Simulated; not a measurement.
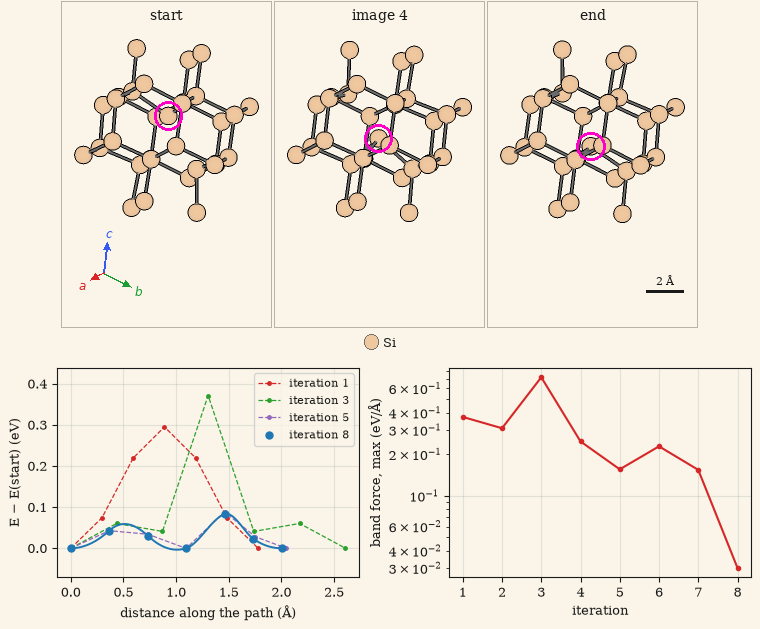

NEB run on a defect cell of composition Si (cell charge −2) (31 atoms in the cell). Images are numbered from 0 (start) to 6 (end). The plot follows the band through its iterations. Style: ball-and-stick. Shown: the atoms within 5.0 Å of the middle of the path, slightly off an axis. The moving atom is ringed, with any periodic copies. Bonds to atoms that aren't drawn are left out.

Theory: DFT PBEsol, scalar-relativistic, plane waves, PAW. Set-up: plane-wave cutoff 420 eV; k-point mesh 2 × 2 × 2; Gaussian smearing 0.02 eV; 5 movable images; climbing image.

Judge this run.

Answer. The run is converged, with reservations. The band converged in 8 iterations. The largest component of the band force went from 0.37 to 0.03 eV/Å. The climbing image converged on the top of the path. Its curvatures weren't checked. The first iteration put the highest image at 0.295 eV. The barrier is about 0.083 eV in both directions, with image 4 at the top; the ends have the same energy. The profile has 2 maxima (images 1, 4) with a dip at image 3 (0.000 eV), so the process runs in steps.

Limits of the set-up: the cell is charged, on a uniform background, and energies carry no finite-size correction.

Cost: 6.2 min on 8 threads of Intel(R) Xeon(R) Processor @ 2.50GHz (Skylake/Cascade Lake), with other jobs on the host, peak memory 3.7 GiB.
